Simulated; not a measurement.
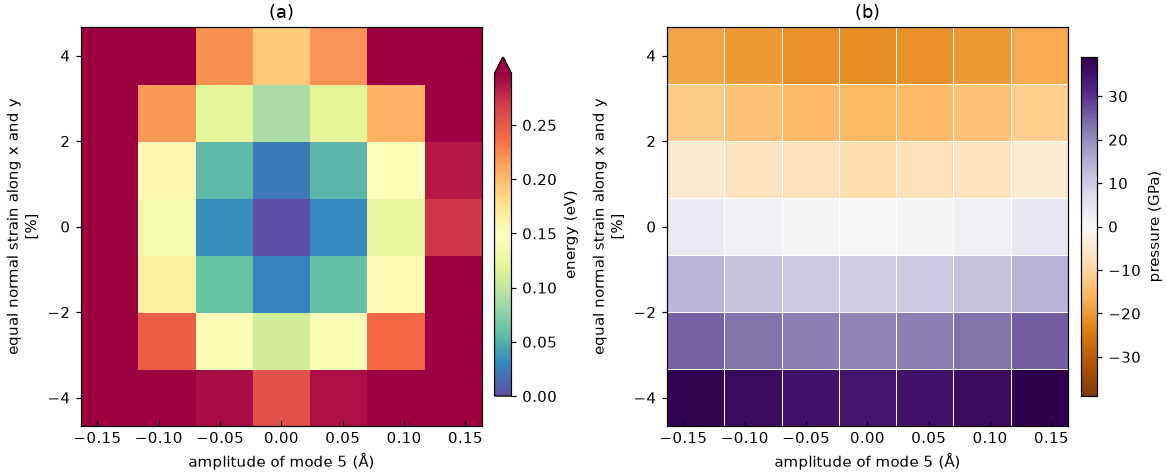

Ru (P6_3/mmc, No. 194; 2 atoms in the cell). The energy is mapped over a normal mode and a strain (zone-centre modes of the 2-atom cell of this scan) (x along [1 0 0], y along [1 2 0], z along [0 0 1] of the conventional cell). Coordinates scanned: (1) amplitude of mode 5 (202 cm⁻¹), largest displacement in the unstrained cell; (2) equal normal strain along x and y. Nothing is relaxed (the pattern is fixed in fractional coordinates). The scan uses a 7 × 7 grid. Points are written as (first, second). All energies are given in eV per cell relative to the lowest grid point. The calculation used an electronic-structure code, DFT PBEsol, scalar-relativistic, plane waves, PAW. Settings: cutoff 420 eV, k-mesh 18×18×10 in the order of the run's cell vectors, gaussian smearing 0.15 eV, no spin polarisation.

Panel (a) is the energy and panel (b) the computed pressure on the same grid.

In the figure: one coloured cell a grid point, one colour for all values above the top of the scale.

**How does the pressure vary over the map, and what is it at the lowest grid point?**

It runs from −22 GPa at (0.000 Å, 4.00 %) to 39 GPa at (0.140 Å, −4.00 %). At the lowest grid point, (0.000 Å, 0.00 %), it is 0 GPa.

PAW datasets: the set soft_1.

The run behind this (2 atoms in its input) took 5.6 min of wall time on one thread of Intel Xeon 6975P-C (Granite Rapids). The command was `dft run input.yaml --threads 1 --pin off --max-ram 2048MiB --backend cpu --events-out ev --progress --plain --runs-dir out`. The host was shared with other jobs. The program was a development build.
